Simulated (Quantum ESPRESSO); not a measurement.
# InAs: 7 runs along one coordinate

System: InAs (4 atoms in the cell).
Method: Kohn-Sham DFT of a periodic cell, LDA, PseudoDojo 0.4.1 SR LDA standard, no spin polarisation (Quantum ESPRESSO 7.5).

The 7 runs differ only in the geometry, by an even scaling of the cell at fixed fractional positions. The structure derives from a Materials Project entry.

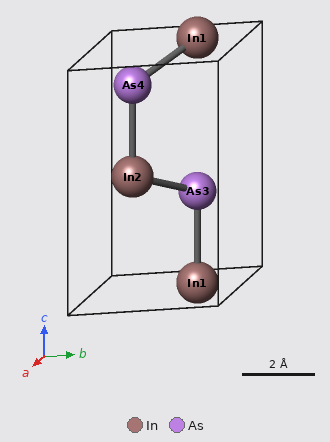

Figure 1. The structure of run 4 (ball-and-stick view of the cell of the calculation, seen slightly off an axis; atoms are numbered from 1 in the order of the input).

### Input of run 4
```
&CONTROL
  calculation = 'scf'
  prefix = 'pwscf'
  outdir = './tmp'
  pseudo_dir = './pseudo'
  tprnfor = .true.
  tstress = .true.
  disk_io = 'nowf'
/
&SYSTEM
  ibrav = 0
  nat = 4
  ntyp = 2
  ecutwfc = 80
  nbnd = 38
  occupations = 'smearing'
  smearing = 'fd'
  degauss = 0.00367493
/
&ELECTRONS
  conv_thr = 8d-10
  electron_maxstep = 120
  mixing_beta = 0.5
/
ATOMIC_SPECIES
In   114.8180 In.upf
As    74.9216 As.upf
CELL_PARAMETERS angstrom
   4.3113997005    0.0000000000    0.0000000000
  -2.1556998503    3.7337816665    0.0000000000
   0.0000000000    0.0000000000    7.0887855800
ATOMIC_POSITIONS crystal
In     0.3333333333    0.6666666667    0.0005881400
In     0.6666666667    0.3333333333    0.5005881400
As     0.3333333333    0.6666666667    0.3749118600
As     0.6666666667    0.3333333333    0.8749118600
K_POINTS automatic
6 6 3 0 0 0
```

Command:
```bash
OMP_NUM_THREADS=1 pw.x -in pw.in > pw.out
```

Lattice vectors (Å) and fractional positions of run 4:
```
   4.311400    0.000000    0.000000
  -2.155700    3.733782    0.000000
   0.000000    0.000000    7.088786
In  0.333333  0.666667  0.000588
In  0.666667  0.333333  0.500588
As  0.333333  0.666667  0.374912
As  0.666667  0.333333  0.874912
```

Run 6 differs from it as follows:
```diff
-   4.3113997005    0.0000000000    0.0000000000
-  -2.1556998503    3.7337816665    0.0000000000
-   0.0000000000    0.0000000000    7.0887855800
+   4.3681351502    0.0000000000    0.0000000000
+  -2.1840675751    3.7829160072    0.0000000000
+   0.0000000000    0.0000000000    7.1820697720
```

### Results, with one run withheld

```csv
run,volume per atom (Å³),"free energy per atom, from the lowest run given (meV)",pressure (GPa)
1,26.817,1.91,1.10
2,27.387,0.00,−0.22
3,27.958,2.51,−1.38
4,28.529,8.93,−2.42
5,29.099,18.84,−3.34
6,29.670,?,?
7,30.240,47.54,−4.86
```

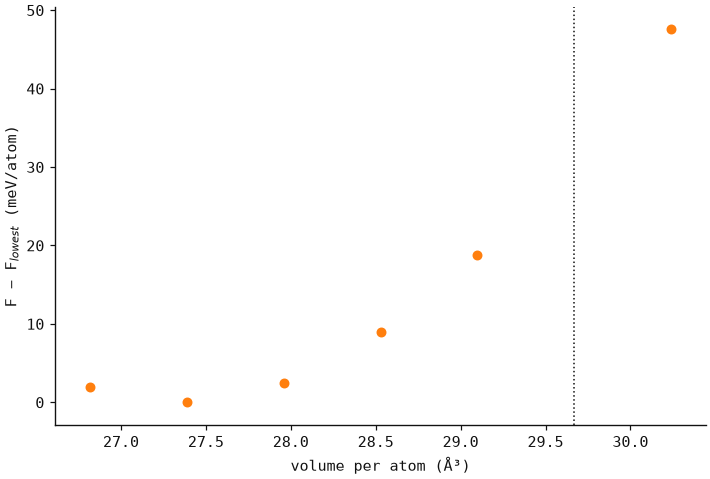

Figure 2. Free energy per atom of the runs given; the dotted line marks run 6.

Fit the runs given and predict run 6.

A cubic polynomial in V^(−2/3) (the Birch–Murnaghan form), fitted to the 6 runs given, misses them by at most 0.01 meV per atom. With x = V^(−2/3) − 0.10768 Å⁻², it reads F = 5.9257 − 4708.2 x + 9.244e+05 x² + 3.2092e+06 x³ (meV per atom). At run 6 it gives 31.83 meV per atom, and the run itself gives 31.82. The slope of the fit gives a pressure −dF/dV of −4.05 GPa there, and the run prints −4.15 GPa. The two needn't agree exactly: the fit is approximate, and the printed stress carries an error of its own. The fit has its minimum at 27.338 Å³ per atom, where V d²F/dV² gives 60 GPa. Cell shape and fractional positions are held, so this is the stiffness under even scaling; the relaxed bulk modulus wasn't computed.

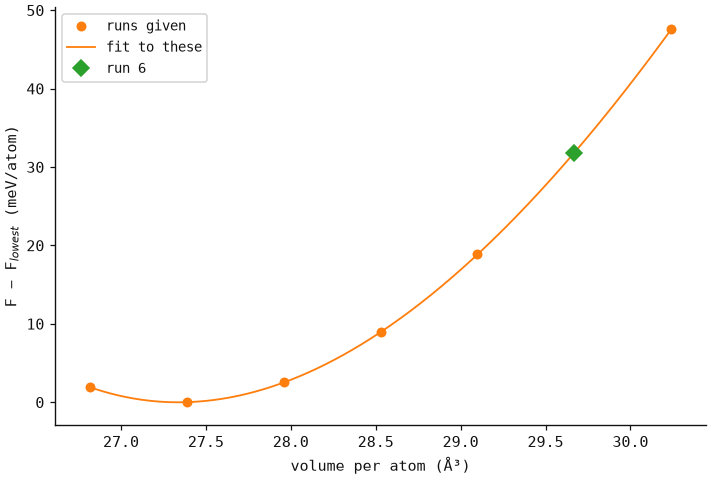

Figure 3. The fit and the withheld run.

### Some lines of the output (run 6)
```
[...]
     number of k points=    14  Fermi-Dirac smearing, width (Ry)=  0.0037
     total energy              =    -688.91620076 Ry
     total energy              =    -688.93970853 Ry
     total energy              =    -688.94022856 Ry
     total energy              =    -688.94032267 Ry
     total energy              =    -688.94033370 Ry
     total energy              =    -688.94033418 Ry
     total energy              =    -688.94033420 Ry
     total energy              =    -688.94033421 Ry
     the Fermi energy is     6.9215 ev
!    total energy              =    -688.94033421 Ry
     The total energy is F=E-TS. E is the sum of the following terms:
     Computing stress (Cartesian axis) and pressure
          total   stress  (Ry/bohr**3)                   (kbar)     P=      -41.46
```

Notes: Points of doubt noted for this run: coarse mesh.

Time and hardware: 7 timed runs behind this (LDA single point; inputs of 4 atoms) needed 43 to 50 s of wall time each (median 47 s), on one thread of Intel Xeon 6975P-C (Granite Rapids). The hosts were shared with other jobs.
